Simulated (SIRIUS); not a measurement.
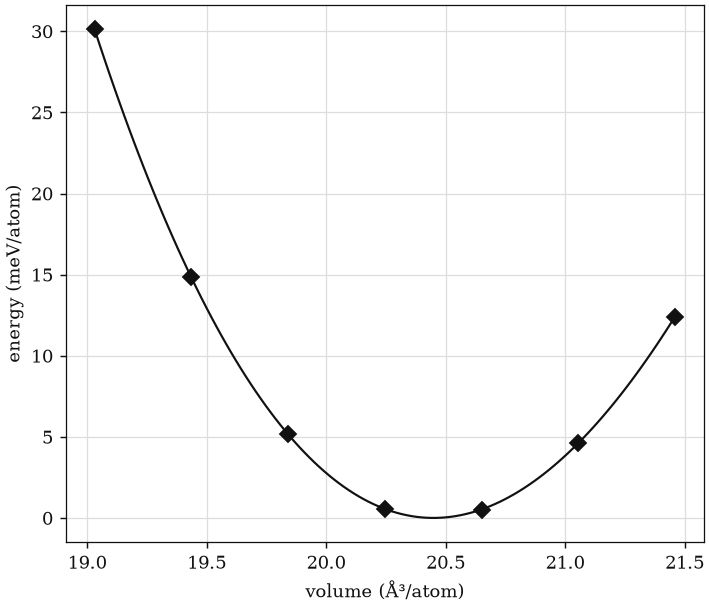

Plotted: energy against volume for AlP, space group F-43m (No. 216).

Cell as given: a = 3.854 Å, b = 3.854 Å, c = 3.854 Å, α = 60.00°, β = 60.00°, γ = 60.00°; 2 atoms.

Calculation (SIRIUS 7.12.0): all-electron LAPW DFT, no spin polarisation; energies at scaled volumes of the given cell, shape and fractions fixed, counted from the fit's minimum, third-order Birch-Murnaghan fit. Level: PBEsol.

```
         setting                                                              value
          k mesh                                                              8×8×8
     occupations                                                        Fermi–Dirac
  smearing width                                                            0.05 eV
      potentials                                               all electron FP LAPW
program settings  basis apw+lo standard, gk cutoff 3.63 1/bohr, pw cutoff 20 1/bohr
```

Tabulate the plotted points.

```json
{"volume (Å³/atom)": "19.03", "energy (meV/atom)": "30.11"}
{"volume (Å³/atom)": "19.44", "energy (meV/atom)": "14.84"}
{"volume (Å³/atom)": "19.84", "energy (meV/atom)": "5.15"}
{"volume (Å³/atom)": "20.25", "energy (meV/atom)": "0.55"}
{"volume (Å³/atom)": "20.65", "energy (meV/atom)": "0.52"}
{"volume (Å³/atom)": "21.06", "energy (meV/atom)": "4.64"}
{"volume (Å³/atom)": "21.46", "energy (meV/atom)": "12.41"}
```

Cost: a run of the PBEsol equation of state behind this (2 atoms in its input) took 3.5 min (wall time) on one thread of Intel Xeon Platinum 8488C (Sapphire Rapids). The host was shared with other jobs.
